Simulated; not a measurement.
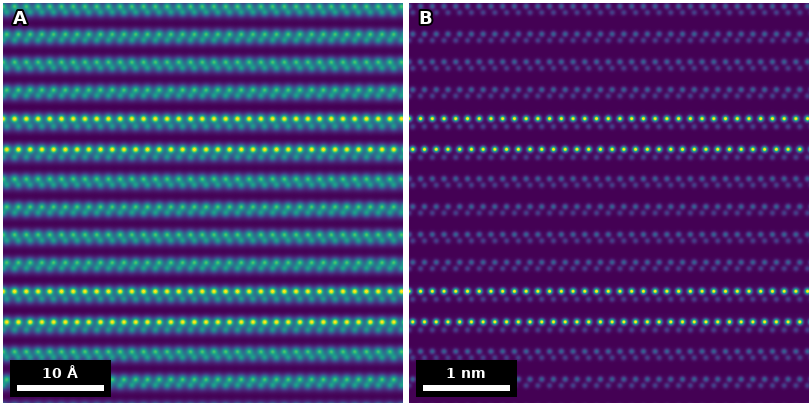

Two simulated images of the same area of Mg$_{3}$SeS$_{2}$ (P3m1, No. 156) along [310], with a probe of 0.50 Å. One is incoherent Z contrast (Z^1.7 per atom), the other the projected potential of neutral atoms blurred by the probe (iDPC-like, thin sample). Brightness is counted from the darkest point of the image. Atomic positions: the geometry relaxed with DFT PBE, scalar-relativistic, plane waves, PAW.

Which panel is which, and how can one tell?

B is the Z-contrast image and A the potential image. The columns of 1 Mg per repeat reach about 17 % of the brightest peak (1 Se) in B but about 52 % in A, mainly since the potential grows much more slowly with atomic number.

Time and hardware: the PBE cell relaxation behind this took 84 s of wall time on 2 threads of Intel Xeon Platinum 8488C (Sapphire Rapids). Shared host; development build.
